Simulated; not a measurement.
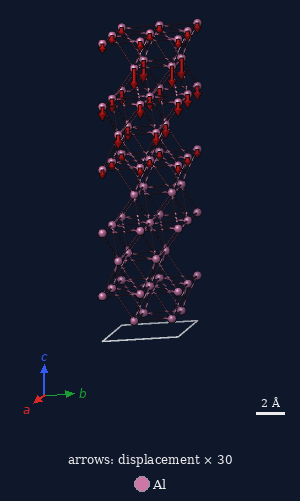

A constrained relaxation of a slab of composition Al (cut from the P6_3/mmc phase). The starting structure is drawn; red arrows show the displacements, magnified 30 times.

A ball-and-stick model of the 2 × 2 repeat of the cell, outlined in the plane, without the vacuum, seen slightly off an axis.

Case: clean slab, lower half held. The slab is the (0 0 1) face of Al. 5 atoms are held fixed.

Method: DFT PBEsol, scalar-relativistic, plane waves, PAW. Set-up: plane-wave cutoff 420 eV; k-point mesh 12 × 12 × 1; occupations gaussian; smearing width 0.1 eV; no spin polarisation; dipole correction; atoms relaxed in a fixed cell; force threshold 0.03 eV/Å; at most 70 steps.

Q: Describe the change and its energy.

A: Over 2 geometry steps the energy falls by 2.7 meV per cell of the calculation. The largest force component left free by the constraints goes from 0.13 to 0.0031 eV/Å. The atom that moves furthest is an Al atom (0.056 Å along the normal (−c)). The cell doesn't change. Near-neighbour distances that change, for instance: Al–Al 2.848 → 2.873 Å, Al–Al 2.848 → 2.833 Å. The run took 96 s on 1 thread of Arm Neoverse N1 (shared host), peak memory 0.43 GiB.
